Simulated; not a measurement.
System: Bi2Pd.

Input file:

```
crystal:
  lattice:
    - [-1.681, 1.681, 6.4915]
    - [1.681, -1.681, 6.4915]
    - [1.681, 1.681, -6.4915]
  atoms:
    - { symbol: Bi, position: [0.363, 0.363, 0.0] }
    - { symbol: Bi, position: [0.637, 0.637, 0.0] }
    - { symbol: Pd, position: [0.0, 0.0, 0.0] }
basis:
  ecutwfc: 500
kpoints:
  mp_grid: { grid: [18, 18, 18] }
hamiltonian:
  xc: r2scan
scf:
  occupations: { method: gaussian, width: 0.1 }
output:
  forces: true
  stress: true
  eigenvalues: true
  write_density: true
  write_potential: true
  elf: true
  volumetric_format: npy
relax:
  adjacent_minimum: "off"
  f_tol: 0.005
  max_steps: 80
  cell: { stress_tol: 0.05 }
```

Command:

```sh
dft run input.yaml --threads 2 --pin off --max-ram 5120MiB --backend cpu --events-out ev --progress --plain --runs-dir out
```

Below, planes, directions and counts refer to the conventional cell (a = 3.38 Å, b = 3.38 Å, c = 13.23 Å, α = 90.00°, β = 90.00°, γ = 90.00°).

The fields are those of the run's last geometry, not of the input's.

Space group I4/mmm.

Theory: DFT r2SCAN, scalar-relativistic, plane waves, PAW.

> What can the converged valence pseudo-density and electron localisation function tell about the bonding?

Bi–Pd (2.97 Å): the density is about 0.25 e/Å³ at the midpoint; the ELF is about 0.30 at the midpoint: no shared electron pair shows on this line.

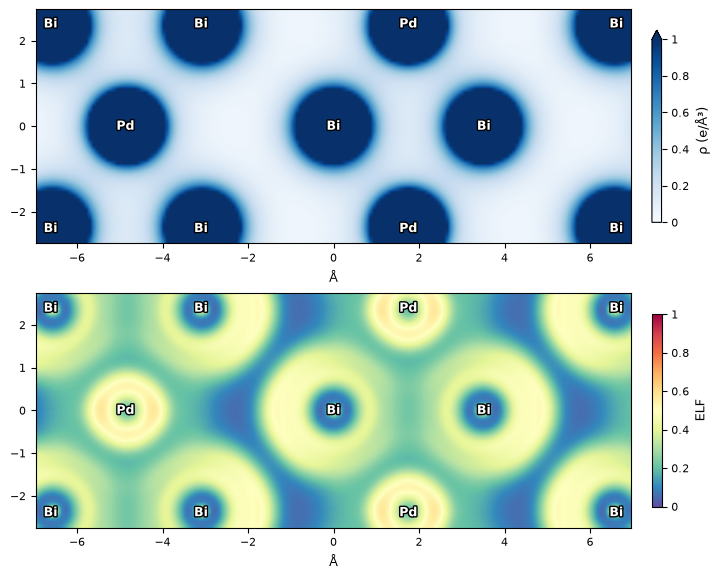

Computed valence pseudo-density and electron localisation function on the (11̄0) plane of the conventional cell, in this order. 

The density is the valence pseudo-density of a PAW calculation; it isn't the true density close to the nuclei.

Run time: a run of the r2SCAN cell relaxation behind this (3 atoms in its input) needed 9 min of wall time on 2 threads of AMD EPYC 7R43 (Zen 3), with a peak memory of 1.4 GiB. The host was shared with other jobs. The program was a development build.
